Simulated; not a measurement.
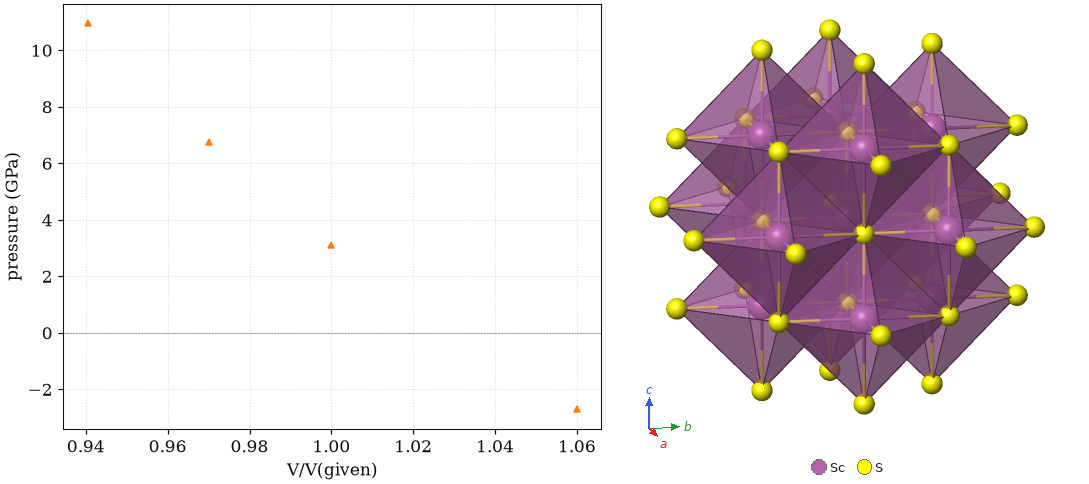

The picture above shows the pressure against V/V(given) for ScS, space group Fm-3m (No. 225). The conventional cell is drawn beside the plot.

Cell as given: a = 3.653 Å, b = 3.653 Å, c = 3.653 Å, α = 60.00°, β = 60.00°, γ = 60.00°; 2 atoms.

How it was computed, with an electronic-structure code: periodic Kohn-Sham DFT of a crystal at fixed atoms, scaled to the stated factor times the given cell; pressure positive in compression. Level: PBE.

method frozen-core PAW; relativity scalar; k mesh 10×10×10; occupations Fermi–Dirac; smearing width 0.02 eV; wave cutoff 420 eV; PAW set soft_2.

V(given) is 17.23 Å³/atom.

The point at V/V(given) 1.030 is left out of the plot. What does the calculation give there?

```json
{"V/V(given)": "1.030", "pressure (GPa)": "0.0"}
```

Run times: 5 timed runs behind this (inputs of 2 atoms) needed 3.3 to 16 s of wall time each (median 3.4 s), on one thread (processor not recorded). The program was a development build.
